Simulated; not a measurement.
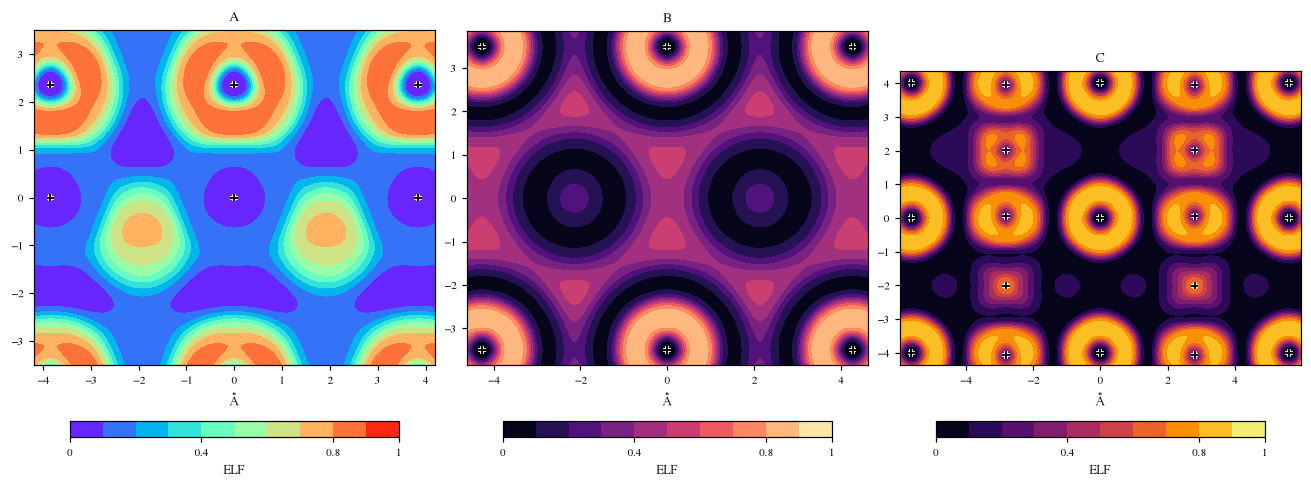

The ELF of 3 systems, each on a plane through atoms (crosses mark nuclei in the plane).

The calculation used DFT PBE, scalar-relativistic, plane waves, PAW.

System 1: Sr, the (010) plane of the conventional cell. Space group P6₃/mmc; a cell that goes back to a database of computed crystals (as listed there, or changed since), not necessarily the ambient phase.

System 2: ZnS, the (100) plane of the conventional cell. Space group P6₃mc; a cell that goes back to a database of computed crystals (as listed there, or changed since), not necessarily the ambient phase.

System 3: Sr2NiIrO6, the (010) plane of the conventional cell. Space group I4/m; a cell that goes back to a database of computed crystals (as listed there, or changed since), not necessarily the ambient phase; computed pressure about −2 GPa in this cell; the program warned that a starting moment wasn't kept; spin-polarised.

```
Sr Ni Ir O
1.0
     5.60808    0.00000    0.00000
     0.00000    5.60808    0.00000
     0.00000    0.00000    8.03070
Sr Ni Ir O
4 2 2 12
Direct
  0.50000 0.00000 0.25000
  0.00000 0.50000 0.75000
  0.00000 0.50000 0.25000
  0.50000 0.00000 0.75000
  0.00000 0.00000 0.00000
  0.50000 0.50000 0.50000
  0.00000 0.00000 0.50000
  0.50000 0.50000 0.00000
  0.00000 0.00000 0.25647
  0.50000 0.50000 0.75647
  0.00000 0.00000 0.74353
  0.50000 0.50000 0.24353
  0.28961 0.22278 0.00000
  0.78961 0.72278 0.50000
  0.21039 0.27722 0.50000
  0.71039 0.77722 0.00000
  0.77722 0.28961 0.00000
  0.27722 0.78961 0.50000
  0.22278 0.71039 0.00000
  0.72278 0.21039 0.50000
```

Q: Match each panel to its system.

A: Panel A is system 2, ZnS: the plane holds Zn and S. Zn–S (2.36 Å): the ELF peaks at about 0.90 in the valence shell of S, 0.9 Å from its nucleus, and is about 0.55 at the midpoint. Panel B is system 1, Sr: the plane holds Sr. Sr–Sr (4.27 Å): the ELF is about 0.30 at the midpoint: no localised pair shows between them. Panel C is system 3, Sr2NiIrO6: the plane holds Sr, Ni, Ir and O. Ir–O (1.96 Å): the ELF peaks at about 0.75 in the valence shell of O, 0.6 Å from its nucleus, and is about 0.25 at the midpoint; no shared electron pair shows on this line.

Wall time of the runs: PBE cell relaxation (2 runs, 2 to 4 atoms), 13 to 35 s each on one thread; PBE single point (10 atoms), 3.5 min on 2 threads. They ran on Arm Neoverse V2. Launch command of the longest: `dft run input.yaml --threads 2 --pin off --max-ram 5120MiB --backend cpu --events-out ev --progress --plain --runs-dir out`. Each time covers all that its run computed. The hosts were shared, so the times are rough. The program was a development build.
